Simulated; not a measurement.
```
Si O
1.0
     4.07201    0.00000    0.00000
     0.00000    5.03014    0.00000
     0.00000    0.00000    4.48296
Si O
4 8
Direct
  0.50000 0.34809 0.75000
  0.00000 0.15191 0.25000
  0.50000 0.65191 0.25000
  0.00000 0.84809 0.75000
  0.26883 0.61795 0.58036
  0.76883 0.88205 0.41964
  0.23117 0.88205 0.08036
  0.73117 0.61795 0.91964
  0.26883 0.38205 0.08036
  0.76883 0.11795 0.91964
  0.23117 0.11795 0.58036
  0.73117 0.38205 0.41964
```

Space group Pbcn; a cell that goes back to a database of computed crystals (as listed there, or changed since), not necessarily the ambient phase.

Computed with DFT r2SCAN, scalar-relativistic, plane waves, PAW.

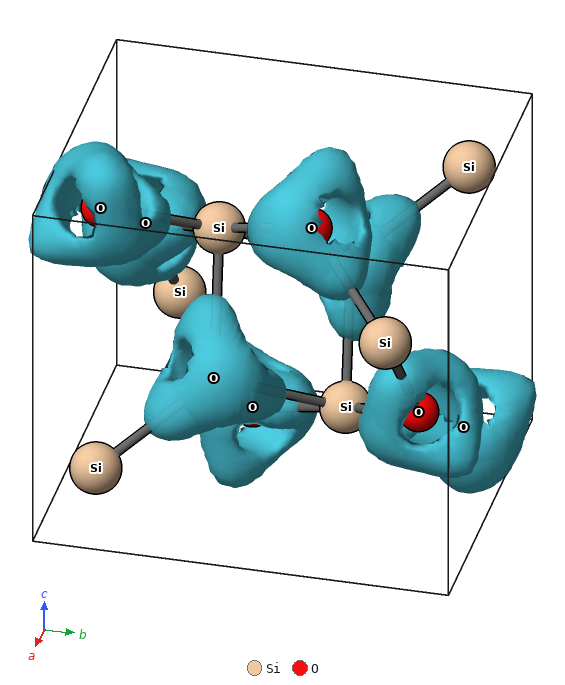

SiO2. Isosurface of the electron localisation function at 0.8 (cyan), seen at an oblique angle. Core shells and regions of very low density are left out. Sticks mark near contacts.

Core electrons are frozen (PAW), and the valence fields are smoothed inside the atomic spheres.

### Where are the electrons localised?

The surface consists of eight regions on O in which the atom's valence shell and bonds are merged, counted in one cell of 12 atoms. Any copies at cell faces, edges or corners count once.

Values along some short contacts:
Si–O (1.76 Å): the ELF peaks at about 0.85 between the atoms. Si–O (1.82 Å): the ELF peaks at about 0.85 between the atoms.

### Does the calculation make it a metal, or give it a gap?

It is gapped, with a Kohn–Sham gap of 6.8 eV on the k-point mesh, an upper bound to the gap of this method.

Time and hardware: the r2SCAN single point behind this (12 atoms in its input) needed 16 s on 2 threads of Intel Xeon Platinum 8488C (Sapphire Rapids), with a peak memory of 0.67 GiB. The command was `dft run input.yaml --threads 2 --pin off --max-ram 5120MiB --backend cpu --events-out ev --progress --plain --runs-dir out`. The host was shared, so the time is rough. The program was a development build.
